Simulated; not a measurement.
**La$_{3}$Gd$_{4}$PbCl$_{8}$O$_{8}$ (cell with a defect): density, localisation and related maps**

```
Cl Gd Pb La O
1.0
    -8.11025    0.00000    0.00000
     0.00000    8.11025    0.00000
     4.05512   -4.05512   -6.89928
Cl Gd Pb La O
8 4 1 3 8
Cartesian
  -4.0536 0.0025 -2.5114
  -4.0552 4.0604 -2.5146
  0.0000 0.0047 -2.5057
  0.0017 4.0584 -2.5115
  1.9904 -1.9860 -4.2958
  1.9914 1.9928 -4.2946
  -1.9883 -1.9866 -4.2953
  -1.9895 1.9938 -4.2949
  -6.0550 6.0594 -1.1897
  -6.0560 2.0566 -1.1887
  -2.0522 6.0594 -1.1895
  -2.0516 2.0556 -1.1885
  -4.0532 4.0565 -5.9050
  -4.0540 0.0030 -5.6628
  0.0011 4.0583 -5.6633
  0.0013 0.0033 -5.6653
  -6.0646 0.0026 -0.0763
  -6.0861 4.0582 -0.0461
  -2.0429 0.0028 -0.0751
  -2.0217 4.0579 -0.0462
  -4.0536 6.0902 -0.0464
  -4.0540 2.0258 -0.0466
  0.0013 6.0689 -0.0759
  0.0014 2.0465 -0.0747
```

Hubbard U of 6 eV on Gd f only; spin-polarised.

All numbers below come from DFT PBE+U, scalar-relativistic, plane waves, PAW.

In a PAW calculation such maps are meaningful between the atoms, not at the nuclei.

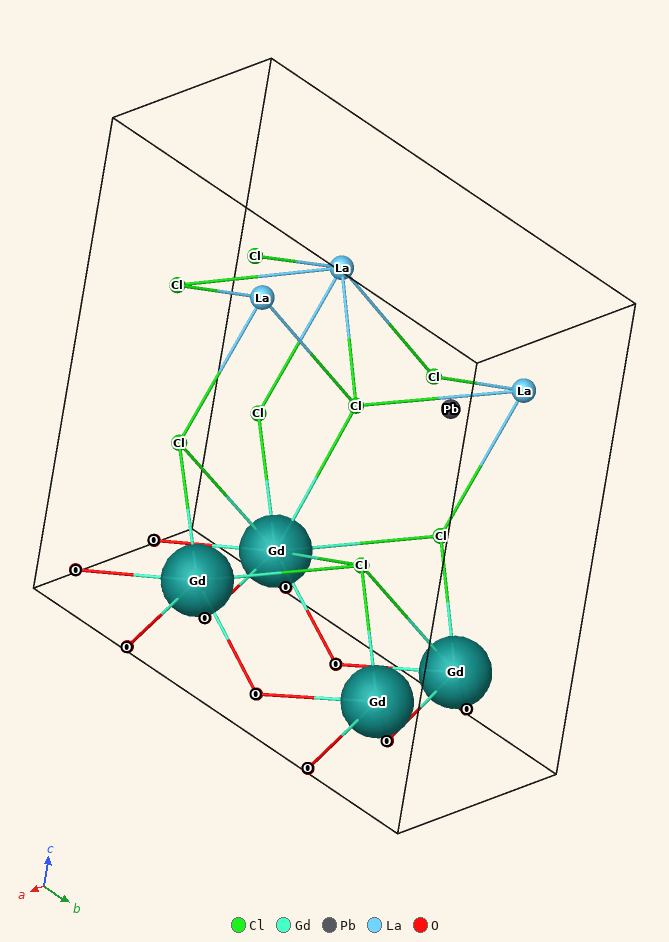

Figure 1. Isosurface of the spin density (up minus down) at +1.5 e/Å³ (teal), seen slightly off an axis. Sticks mark near contacts.

Which atoms carry the moments, and with what signs?

Answer. The spin density sits on Gd: +6.9 μB (×4) in one cell of 24 atoms, with smaller moments on other sites: Cl (up to −0.06 μB), Pb (up to −0.11 μB) and O (up to −0.13 μB): parallel moments (a ferromagnetic arrangement) in this solution. The cell of the calculation (24 atoms) carries 27.0 μB of net spin moment.

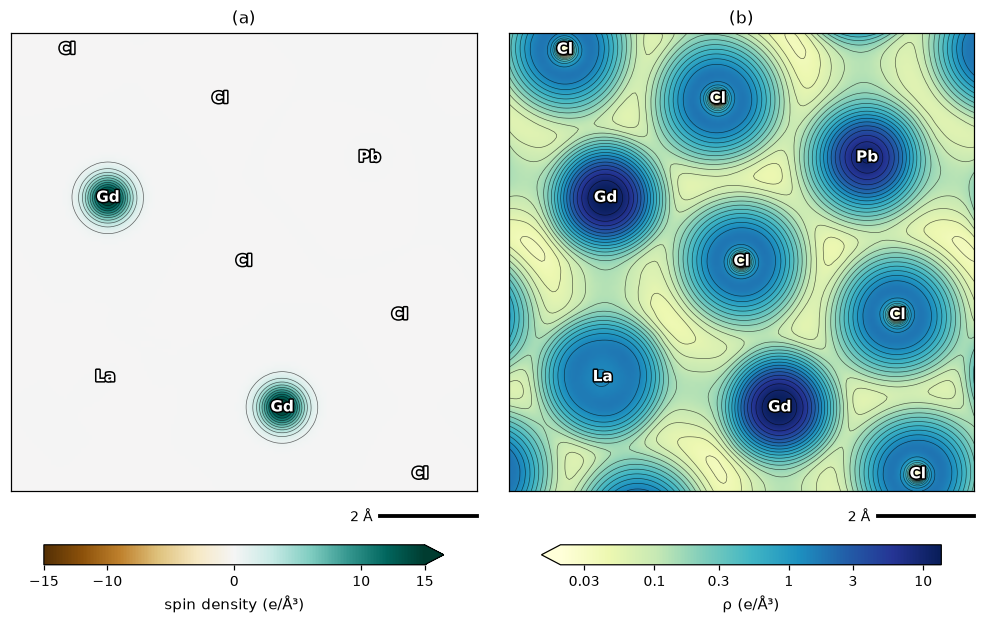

Figure 2. (a) spin density; (b) valence electron density on the (11̄0) plane of the calculation cell.

Describe what can be read from this map.

Answer. The plane passes through Cl, Gd, Pb and La nuclei. Gd–Cl (3.12 Å): the density is about 0.13 e/Å³ at the midpoint. Gd–Cl (3.13 Å): the density is about 0.12 e/Å³ at the midpoint. Between the atoms the lowest density in this plane is 0.04 e/Å³.

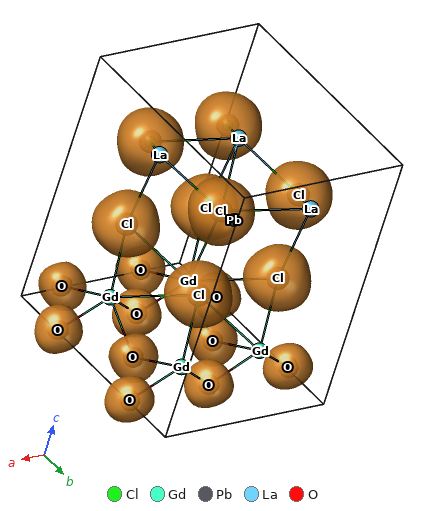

Figure 3. Isosurface of the electron localisation function at 0.7 (orange), seen at an oblique angle. Core shells and regions of very low density are left out. Sticks mark near contacts.

What do the ELF domains correspond to?

Answer. The surface consists of eight regions wrapped around Cl (the valence shell of each) and eight regions wrapped around O (the valence shell of each), counted in one cell of 24 atoms. Any copies at cell faces, edges or corners count once. Profiles from the grid: Gd–O (2.30 Å): the ELF peaks at about 0.85 in the valence shell of O, 0.6 Å from its nucleus, and drops to about 0.15 between the two atoms: no localised pair shows between them. Pb–O (2.31 Å): the ELF peaks at about 0.80 in the valence shell of O, 0.6 Å from its nucleus, and drops to about 0.20 between the two atoms.

The PBE+U relaxation behind this (24 atoms in its input) needed 1.8 min on 8 threads of Arm Neoverse V2, with a peak memory of 3.3 GiB. Launch command: `dft run input.yaml --threads 8 --pin off --max-ram 14336MiB --backend cpu --events-out ev --progress --plain --runs-dir out`. The host was shared with other jobs. The program was a development build.
